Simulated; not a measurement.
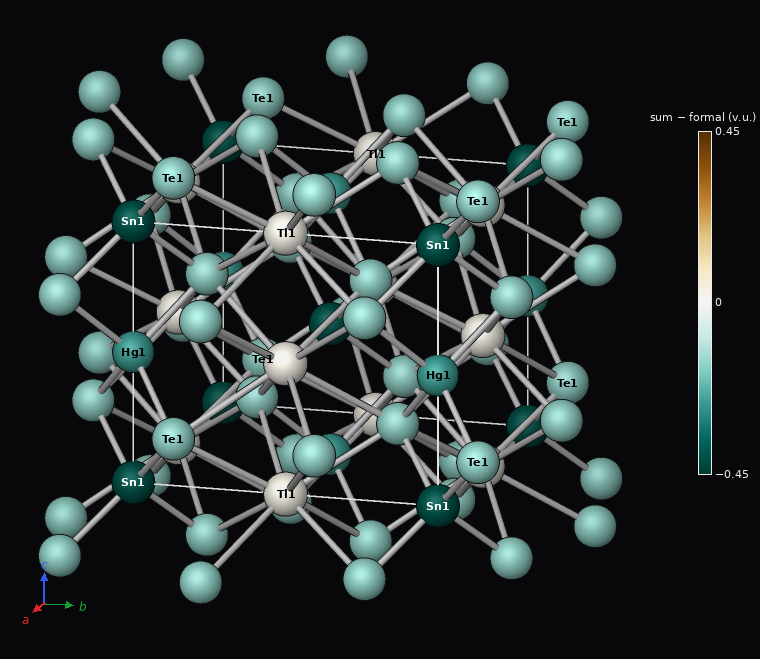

Atoms of Tl2SnHgTe4 in space group I-42m coloured by their computed bond-valence sum less the size of their formal valence (view slightly off an axis).

Bond valence s = exp((R0 − d)/b), R0 fitted to published crystal structures with b = 0.37 Å; R0 in Å: Tl+–Te 2.794; Sn4+–Te 2.762; Hg2+–Te 2.573.

Origin of the cell: coordinates from a relaxation with DFT, PBE-D3(BJ), plane waves, PAW.

```
CELL_PARAMETERS angstrom
8.41697 0.00000 0.00000
0.00000 8.41697 0.00000
0.00000 0.00000 7.16505
ATOMIC_POSITIONS crystal
Tl 0.00000 0.50000 0.00000
Tl 0.50000 0.00000 0.00000
Sn 0.00000 0.00000 0.00000
Hg 0.00000 0.00000 0.50000
Te 0.18643 0.18643 0.24064
Te 0.18643 0.81357 0.75936
Te 0.31357 0.31357 0.74064
Te 0.81357 0.18643 0.75936
Tl 0.50000 0.00000 0.50000
Tl 0.00000 0.50000 0.50000
Sn 0.50000 0.50000 0.50000
Hg 0.50000 0.50000 0.00000
Te 0.68643 0.68643 0.74064
Te 0.68643 0.31357 0.25936
Te 0.81357 0.81357 0.24064
Te 0.31357 0.68643 0.25936
```

Site labels: Tl1 at 0.000, 0.500, 0.000; Sn1 at 0.000, 0.000, 0.000; Hg1 at 0.000, 0.000, 0.500; Te1 at 0.186, 0.186, 0.241.

**Which site departs most from its formal valence?**

Sn1, whose sum is 3.60 against 4: it is underbonded, its bonds being long for the ion.

**Give the sums of all sites.**

```tsv
site	x, y, z	formal valence	bond-valence sum	difference
Tl1	0.000, 0.500, 0.000	+1	1.03	0.03
Sn1	0.000, 0.000, 0.000	+4	3.60	-0.40
Hg1	0.000, 0.000, 0.500	+2	1.74	-0.26
Te1	0.186, 0.186, 0.241	−2	1.85	-0.15
```

**Is the structure strained by this measure?**

The global instability index (root mean square of the differences over all atoms) is 0.20 v.u.: above 0.2, which by the usual rule of thumb marks a strained structure, or a parameter that doesn't suit the bond. Cells relaxed with PBE tend to have slightly long bonds, which would lower such sums; a cell held at other lengths needn't follow.
